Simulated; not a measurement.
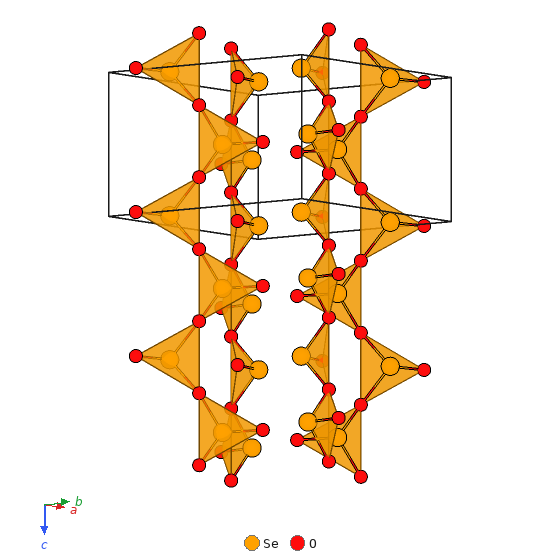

Polyhedra are drawn about Se (bonds: O–Se below 2.1 Å); other atoms are plain spheres.

SeO₂ (space group P4_2/mbc, No. 135). Coordinates: coordinates from a relaxation with DFT PBE, scalar-relativistic, plane waves, PAW.

**What figure surrounds each Se atom, and what does it share with the other drawn polyhedra?**

Se: SeO3 trigonal pyramid, sharing corners with two neighbours.

**What is the connectivity of the polyhedra: isolated, groups, chains, layers or framework?**

They form chains of corner-sharing trigonal pyramids along [001].

**How far apart are the centres of linked polyhedra?**

Centre to centre across a shared corner: 3.23 Å.

Timing: the PBE cell relaxation behind this (24 atoms in its input) took 13 min of wall time on one thread of Arm Neoverse V1, with a peak memory of 1.2 GiB. The host was shared, and the program was a development build.
